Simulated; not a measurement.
Consider LaBr.

The calculation's input:

```
crystal:
  lattice:
    - [2.0999205368, 1.2123896872, 10.8089276647]
    - [-2.0999205368, 1.2123896872, 10.8089276647]
    - [0.0, -2.4247793744, 10.8089276647]
  atoms:
    - { symbol: La, position: [0.880107, 0.880107, 0.880107], spin: -1.0 }
    - { symbol: La, position: [0.119893, 0.119893, 0.119893], spin: -1.0 }
    - { symbol: Br, position: [0.607426, 0.607426, 0.607426] }
    - { symbol: Br, position: [0.392574, 0.392574, 0.392574] }
magnetization:
  spin_polarized: true
kpoints:
  mp_grid: { grid: [8, 8, 8] }
scf:
  occupations: { method: fermi_dirac, width: 0.05 }
  lower_state_search: "off"
hamiltonian:
  xc: lda
  pseudopotentials: { kind: paw }
output:
  forces: true
  stress: true
  eigenvalues: true
  populations: true
  write_density: true
  write_potential: true
  elf: true
  volumetric_format: npy
```

Launched as:

```sh
dft run input.yaml --threads 2 --pin off --max-ram 6144MiB --backend cpu --events-out ev --progress --plain --runs-dir out
```

Below, planes, directions and counts refer to the conventional cell (a = 4.20 Å, b = 4.20 Å, c = 32.43 Å, α = 90.00°, β = 90.00°, γ = 120.00°).

Space group R-3m; a structure from a database of computed crystals, not necessarily the ambient phase; not relaxed (largest force 0.6 eV/Å); computed pressure about −4 GPa in this cell; spin-polarised.

Computed with DFT, LDA, PAW with the program's default frozen-core files, scalar-relativistic.

What will maps of the valence pseudo-density and electron localisation function show?

La–Br (3.12 Å): ρ is about 0.2 e/Å³ halfway; the ELF is about 0.20 at the midpoint; no localised pair shows between them.
The ELF has a maximum of about 0.85 in the space between the atoms, 2.8 Å from six La atoms, on no atom or two-centre bond.

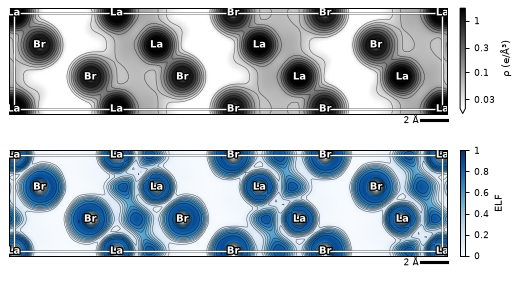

Computed valence pseudo-density and electron localisation function on the (110) plane of the conventional cell, in this order. 

In a PAW calculation such maps are meaningful between the atoms, not at the nuclei.

Cost: the run behind this (4 atoms in its input) needed 83 s (wall time) on 2 threads of Arm Neoverse V1, with a peak memory of 0.77 GiB. The host was shared, and the program was a development build.
